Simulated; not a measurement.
Consider HgS.

```cif
data_structure
_symmetry_space_group_name_H-M 'P 1'
_symmetry_Int_Tables_number 1
_cell_length_a 4.2681
_cell_length_b 4.2681
_cell_length_c 9.6344
_cell_angle_alpha 90.000
_cell_angle_beta 90.000
_cell_angle_gamma 120.000
_cell_volume 151.99
loop_
_atom_site_label
_atom_site_type_symbol
_atom_site_fract_x
_atom_site_fract_y
_atom_site_fract_z
_atom_site_occupancy
Hg1 Hg 0.74535 0.00000 0.66667 1
Hg2 Hg 0.00000 0.74535 0.33333 1
Hg3 Hg 0.25465 0.25465 0.00000 1
S1 S 0.47197 0.00000 0.16667 1
S2 S 0.00000 0.47197 0.83333 1
S3 S 0.52803 0.52803 0.50000 1
```

Space group P3₂21.

Level of theory: DFT r2SCAN, scalar-relativistic, plane waves, PAW.

What can the converged valence pseudo-density and electron localisation function tell about the bonding?

Answer. Hg–S (2.37 Å): the density is about 0.67 e/Å³ at the midpoint; the ELF peaks at about 0.85 in the valence shell of S, 0.8 Å from its nucleus, and is about 0.40 at the midpoint.

Does the calculation give a band gap?

Answer. It is gapped, with a Kohn–Sham gap of 1.9 eV on the k-point mesh, an upper bound to the gap of this method.

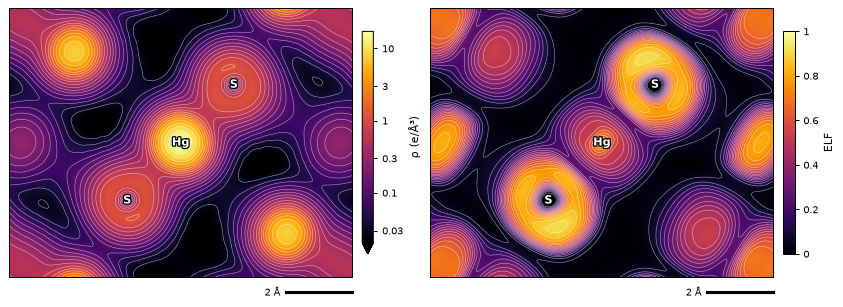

Computed valence pseudo-density and electron localisation function on the (110) plane of the conventional cell, in this order. Atoms just off the plane (Hg, 0.5 Å away) can leave unmarked features too.

In a PAW calculation such maps are meaningful between the atoms, not at the nuclei.

A run of the r2SCAN cell relaxation behind this (6 atoms in its input) took 2.9 min of wall time on 4 threads of AMD EPYC (Zen 3), with a peak memory of 0.93 GiB. Launch command: `dft run input.yaml --threads 4 --pin off --max-ram 10240MiB --backend cpu --events-out ev --progress --plain --runs-dir out`. The host was shared with other jobs. The program was a development build.
